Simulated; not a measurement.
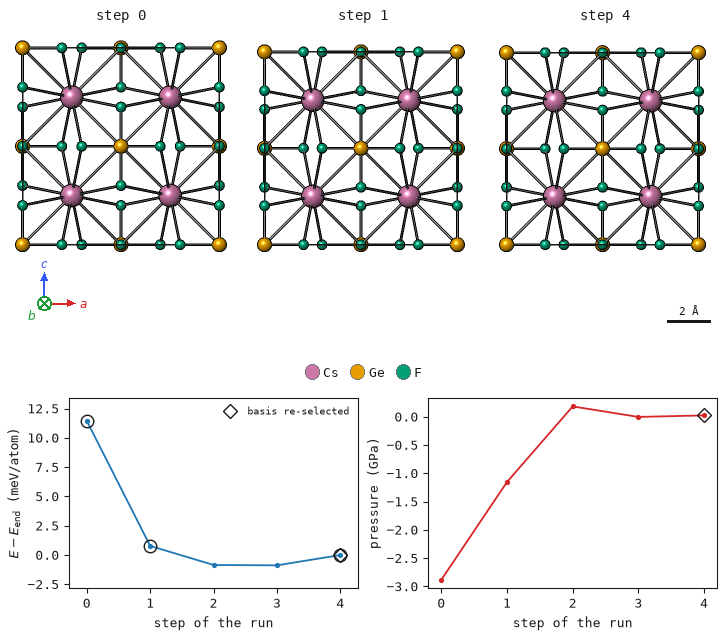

Frames of a relaxation of solid Cs2GeF6 (built on the measured structure type), marked on the history of the run. The picture is a ball-and-stick view of the conventional cell (4 times the calculation's cell), seen along the b axis. Lengths and directions refer to the drawn axes.

Computed with DFT, r2SCAN, plane waves, PAW. (plane-wave cutoff 500 eV; k-point mesh 4 × 4 × 4; occupations fermi dirac; smearing width 0.02 eV; no spin polarisation; cell and atoms relaxed; force threshold 0.005 eV/Å)

**Describe the path.**

Over 3 accepted moves (4 points after the start) the energy falls by 11.4 meV per atom. Largest force component: 0.62 eV/Å at the start, 0.0011 eV/Å at the end. Pressure: −2.88 GPa at the start and 0.02 GPa at the end. At 1 point the geometry stayed and the basis and grid were re-selected for the new cell (energy shift of 0.9 meV per atom at most each time). The largest moves relative to the cell, 0.016 Å, are those of F atoms. Cs and Ge stay in place. Cell: a = b = c 9.205 → 8.979 Å (−2.5 %). Volume −7.2 %. Near-neighbour distances that change, for instance: Cs–F 3.288 → 3.205 Å, F–Ge 1.837 → 1.807 Å. The space group stays Fm-3m (No. 225). Energy changes below include the shifts from bases selected anew. From step 0 to 1: F atoms move most (0.02 Å), volume −6.0 %, energy −10.7 meV per atom. From step 1 to 4: volume −1.3 %, energy −0.8 meV per atom.

```json
{"step": "0", "E − E(0), meV/atom": "0.00", "largest force component, eV/Å": "0.6243", "pressure, GPa": "-2.88", "volume, Å³/atom": "21.667", "note": ""}
{"step": "1", "E − E(0), meV/atom": "-10.67", "largest force component, eV/Å": "0.3109", "pressure, GPa": "-1.15", "volume, Å³/atom": "20.368", "note": ""}
{"step": "2", "E − E(0), meV/atom": "-12.30", "largest force component, eV/Å": "0.0543", "pressure, GPa": "0.18", "volume, Å³/atom": "20.096", "note": ""}
{"step": "3", "E − E(0), meV/atom": "-12.33", "largest force component, eV/Å": "0.0025", "pressure, GPa": "0.00", "volume, Å³/atom": "20.111", "note": ""}
{"step": "4", "E − E(0), meV/atom": "-11.45", "largest force component, eV/Å": "0.0011", "pressure, GPa": "0.02", "volume, Å³/atom": "20.111", "note": "same geometry, new basis"}
```

Timing: the r2SCAN relaxation behind this (9 atoms in its input) took 17 s of wall time on 2 threads of AMD EPYC 7R13 (Zen 3), with a peak memory of 1.2 GiB. Launch command: `dft run input.yaml --threads 2 --pin off --max-ram 20275MiB --backend cpu --events-out ev --progress --plain --runs-dir out`. The host was shared, and the program was a development build.
